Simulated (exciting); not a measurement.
# A series of single points on V

System: V (Im-3m, 1 atom in the cell).
Method: Kohn-Sham DFT of a periodic cell, LDA-HL, all-electron LAPW+lo, shipped species files, spin-polarised (exciting sodium).

The 7 runs differ only in the geometry, by an even scaling of the cell at fixed fractional positions. The structure derives from an entry of the Crystallography Open Database.

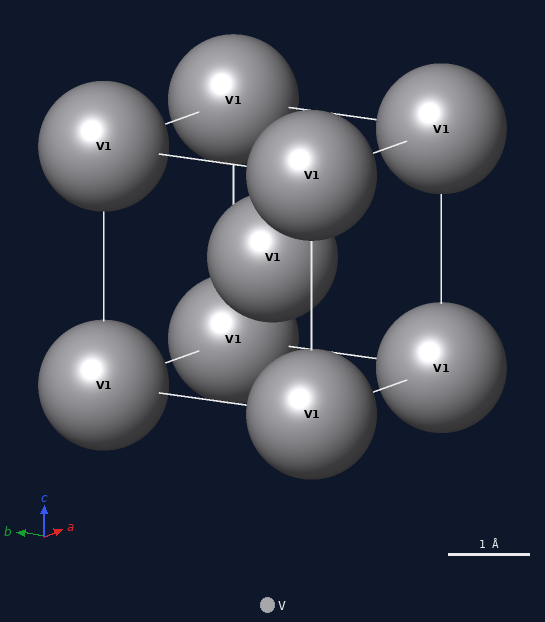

Figure 1. The structure of run 4 (spheres-only view of the cell 2 times as large as that of the calculation, set on its symmetry axes, seen at an oblique angle; atoms are numbered from 1 in the order of the input). An atom can appear more than once, as a periodic image.

**Input of run 4**
```
<input>
  <title>V</title>
  <structure speciespath="./" tshift="false">
    <crystal scale="4.9566214992">
      <basevect>-0.577350269188 0.577350269188 0.577350269188</basevect>
      <basevect>0.577350269188 -0.577350269188 0.577350269188</basevect>
      <basevect>0.577350269188 0.577350269188 -0.577350269188</basevect>
    </crystal>
    <species speciesfile="V.xml" rmt="2">
      <atom coord="0.000000000000 0.000000000000 0.000000000000" bfcmt="0 0 -8"/>
    </species>
  </structure>
  <groundstate do="fromscratch" ngridk="7 7 7" rgkmax="9" gmaxvr="14" lmaxapw="10" lmaxmat="10" lmaxvr="8" stype="Gaussian" swidth="0.00499791" nempty="20" ValenceRelativity="iora*" epsengy="1e-05" epspot="1e-05" maxscl="90" outputlevel="normal">
    <libxc exchange="XC_LDA_X" correlation="XC_LDA_C_HL"/>
    <spin reducebf="0.5"/>
  </groundstate>
</input>
```

Command:
```bash
OMP_NUM_THREADS=1 exciting_smp
```

Lattice vectors (Å) and fractional positions of run 4:
```
  -1.514350    1.514350    1.514350
   1.514350   -1.514350    1.514350
   1.514350    1.514350   -1.514350
V   0.000000  0.000000  0.000000
```

Run 5 has the same physical settings and fractional positions; its lattice vectors (Å) are:
```
  -1.524379    1.524379    1.524379
   1.524379   -1.524379    1.524379
   1.524379    1.524379   -1.524379
```

**Results, with one run withheld**

| run | volume per atom (Å³) | free energy per atom, from the lowest run given (meV) |
| --- | --- | --- |
| 1 | 13.058 | 0.00 |
| 2 | 13.336 | 14.19 |
| 3 | 13.613 | 34.60 |
| 4 | 13.891 | 61.12 |
| 5 | 14.169 | ? |
| 6 | 14.447 | 128.84 |
| 7 | 14.725 | 168.06 |

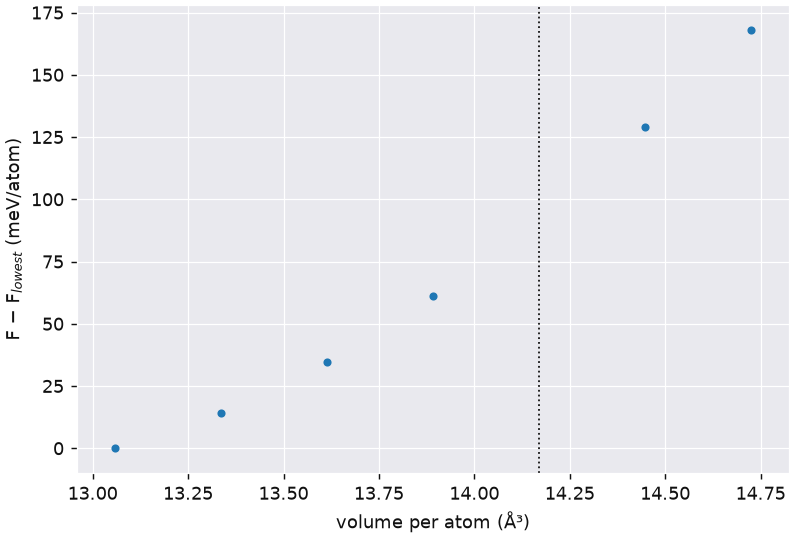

Figure 2. Free energy per atom of the runs given; the dotted line marks run 5.

What should run 5 give?

A cubic polynomial in V^(−2/3) (the Birch–Murnaghan form), fitted to the 6 runs given, misses them by at most 0.19 meV per atom. With x = V^(−2/3) − 0.17361 Å⁻², it reads F = 54.37 − 12025 x + 5.6527e+05 x² + 3.3193e+06 x³ (meV per atom). At run 5 it gives 92.83 meV per atom, and the run itself gives 92.62. The fit has no minimum inside this range.

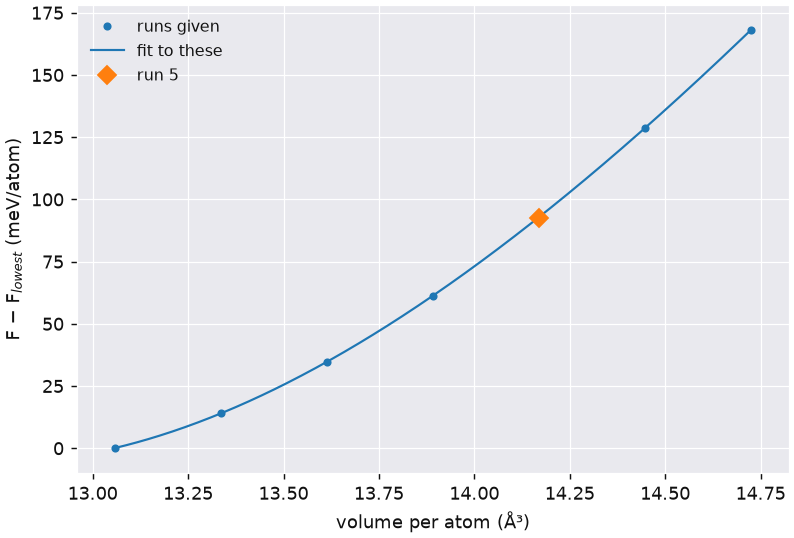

Figure 3. The fit and the withheld run.

**Some lines of the output (run 5)**
```
[...]
 Total energy                               :      -947.38984389
 Fermi energy                               :         0.36124734
 DOS at Fermi energy (states/Ha/cell)       :        38.82500081
 Absolute change in total energy   (target) :  0.587267E-04  ( 0.100000E-04)
 Total energy                               :      -947.38984829
 Fermi energy                               :         0.36124730
 DOS at Fermi energy (states/Ha/cell)       :        38.82506392
 Absolute change in total energy   (target) :  0.440852E-05  ( 0.100000E-04)
 Total energy                               :      -947.38984967
 DOS at Fermi energy (states/Ha/cell)       :        38.82505628
 Absolute change in total energy   (target) :  0.137570E-05  ( 0.100000E-04)
 Total energy                               :      -947.38984948
 Fermi energy                               :         0.36124731
 DOS at Fermi energy (states/Ha/cell)       :        38.82504408
```

Notes: Points of doubt noted for this run: forces with spin.

Time and hardware: 7 timed runs behind this (LDA-HL equation of state) took 37 to 48 s of wall time each (median 41 s), on one thread of Arm Neoverse V1. The hosts were shared with other jobs, which can slow a run.
